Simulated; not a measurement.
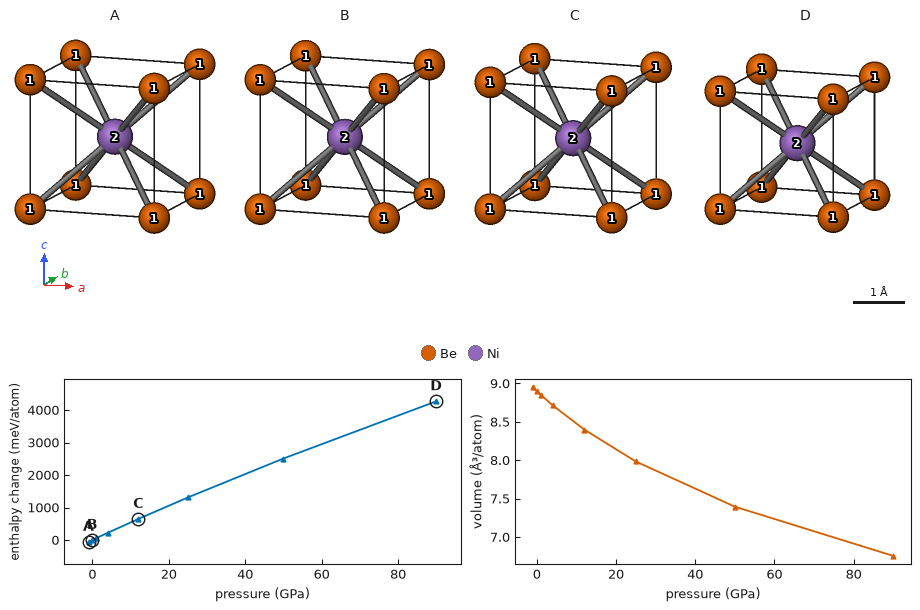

Members of a series of calculations on solid BeNi (set up in Pm-3m), marked on the first curve. A ball-and-stick model of the cell of the calculation, seen slightly off an axis.

The calculation used DFT PBE, scalar-relativistic, plane waves, PAW. Set-up: plane-wave cutoff 420 eV; occupations gaussian; smearing width 0.1 eV; no spin polarisation. The k-mesh is chosen for each cell (16×16×16, 18×18×18).

**Describe the series.**

The structure is relaxed at several pressures. A (pressure −1.0 GPa): enthalpy change −55.7 meV/atom, volume 8.95 Å³ per atom. B (pressure 0.0 GPa): enthalpy change 0.0 meV/atom, volume 8.90 Å³ per atom. C (pressure 12.0 GPa): enthalpy change 647 meV/atom, volume 8.40 Å³ per atom. D (pressure 90.0 GPa): enthalpy change 4269 meV/atom, volume 6.75 Å³ per atom. The rest compares A with D. The drawn cell changes as follows: a = b = c 2.616 → 2.382 Å (−9.0 %); the volume changes by −24.5 %. Some distances before and after: Be–Ni 2.265 → 2.063 Å.

Time and hardware: 8 of the runs behind this (inputs of 2 atoms) needed 7 to 16 s of wall time each (median 13 s), on 1 to 2 threads of Arm Neoverse V1 (where recorded). For example: PBE cell relaxation, 8.3 s on 2 threads. Some hosts were shared, and the program was a development build.
